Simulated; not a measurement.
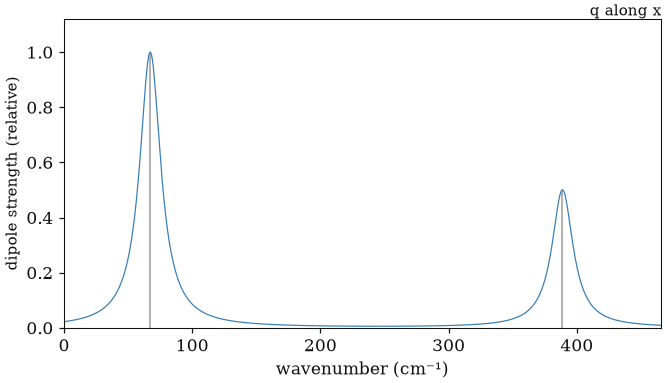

Calculation: optical phonons of an insulator on the approach to the zone centre along x, y and z with the field of polar modes, imaginary frequencies are negative; plane waves with PAW datasets. Level: PBEsol, no spin polarisation.

- wave cutoff: 420 eV
- k mesh: 8×8×8
- occupations: fixed
- pressure: −1 GPa

The given structure:
```cif
data_structure
_symmetry_space_group_name_H-M 'P 1'
_symmetry_Int_Tables_number 1
_cell_length_a 3.8990
_cell_length_b 3.8990
_cell_length_c 3.8990
_cell_angle_alpha 60.000
_cell_angle_beta 60.000
_cell_angle_gamma 60.000
_cell_volume 41.91
loop_
_atom_site_label
_atom_site_type_symbol
_atom_site_fract_x
_atom_site_fract_y
_atom_site_fract_z
_atom_site_occupancy
Ba1 Ba 0.00000 0.00000 0.00000 1
O1 O 0.50000 0.50000 0.50000 1
```

Figure. Polar optical modes, transverse and longitudinal, approaching the zone centre along x for BaO, space group Fm-3m (No. 225). Lines are broadened by Lorentzians of 20 cm⁻¹ full width; the spectrum is scaled to its strongest line.

The transverse (TO, twofold) lines lie at 67.2 and the longitudinal (LO) ones at 388.8 cm⁻¹, the same along x, y and z by the cubic symmetry.

Input of the run:
```
crystal:
  lattice:
    - [0.0, 2.7570079949, 2.7570079949]
    - [2.7570079949, 0.0, 2.7570079949]
    - [2.7570079949, 2.7570079949, 0.0]
  atoms:
    - { symbol: Ba, position: [0.0, 0.0, 0.0] }
    - { symbol: O, position: [0.5, 0.5, 0.5] }
basis:
  ecutwfc: 420
kpoints:
  mp_grid: { grid: [8, 8, 8] }
hamiltonian:
  xc: pbesol
scf:
  occupations: { method: fixed }
output:
  eigenvalues: true
phonons:
  method: dfpt
  dielectric: true
  rigid_motions: translations
  eigenvectors: true
```

Launched with:
```bash
dft run input.yaml --threads 1 --pin off --max-ram 1228MiB --backend cpu --events-out ev --progress --plain --runs-dir out
```

Time and hardware: the PBEsol phonon run behind this took 15 s on one thread (processor not recorded). The program was a development build.
